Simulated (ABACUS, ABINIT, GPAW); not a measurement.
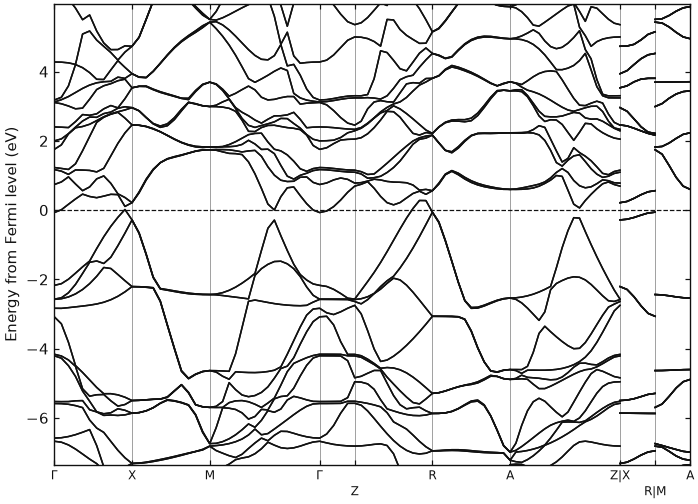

Band structure. Energies are counted from the Fermi level.

Which of these calculations gave it?
A. wurtzite CuI, space group P6_3mc, 4 atoms in the cell (a = 4.310 Å, c = 7.090 Å (hexagonal axes)); PBEsol
B. zincblende BeTe, space group F-43m, 2 atoms in the primitive cell (cubic a = 5.540 Å); TB-mBJ
C. ZrSiO, space group P4/nmm (No. 129), 6 atoms in the cell (a = 3.320 Å, c = 7.352 Å (tetragonal axes)); PBEsol+SOC

Answer. C. A metal: bands cross the Fermi level along this path. At R the nearest levels lie 0.06 eV below and 0.56 eV above the Fermi level. A primitive tetragonal lattice: the path Γ–X–M–Γ–Z–R–A–Z|X–R|M–A runs through the special points of its Brillouin zone.

Level of theory: PBEsol, PAW data sets generated in the run's folder for this functional, spin-orbit coupling, no magnetisation, 8×8×4 k mesh, 800 eV cutoff, Fermi-Dirac smearing of 0.05 eV; code GPAW 26.7.0.

Spin-orbit coupling was added after a scalar SCF, so levels and gaps hold it while energy, forces, pressure and moments don't. This program's spin-orbit splittings come out too wide for heavy elements. The cell is at −7 GPa in this functional. The cell comes from a database of computed structures, and whether it is the stable form of this composition wasn't checked. Bands are joined in order of energy, so crossings between the computed points show as kinks or gaps.

Time and hardware: PBEsol band structure in GPAW (6 atoms), 5.8 min on one thread. Time covers all that its run computed. The hosts were shared with other jobs.
